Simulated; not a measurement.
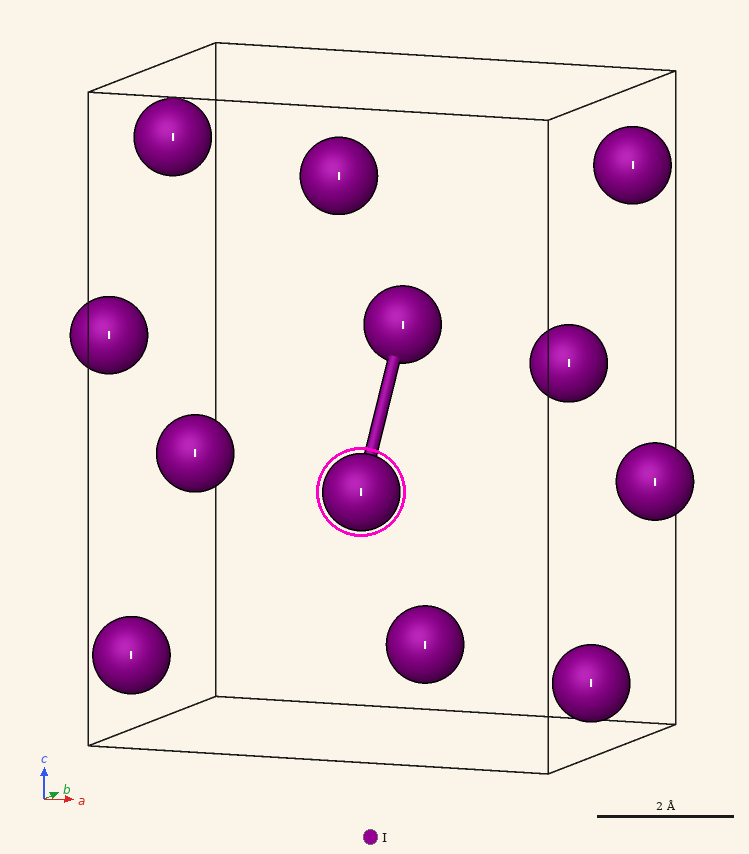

This ball-and-stick model is shown slightly off an axis. Lines trace the edges of the drawn cell (a repeat of the simulation cell).

Cell dimensions are a = 7.308 Å, b = 5.098 Å, c = 9.772 Å, α = 90.00°, β = 90.00°, γ = 90.00°.

Sticks mark I–I up to 3.22 Å (cut-off distances).

### How many atoms does the cell contain?

8 (iodine), counting shared atoms by their share.

### Describe the circled atom and its bonds.

It is an iodine atom, bonded to one I at about 2.8 Å.

### How is the structure connected?

The bonds build separate I2 groups.

It goes back to a structure as deposited in the Crystallography Open Database. The cell was then strained or its atoms displaced on purpose. It was the input of a calculation with the program.

Cost: the PBEsol single point behind this (4 atoms in its input) took 63 s of wall time on one thread (processor not recorded). The program was a development build.
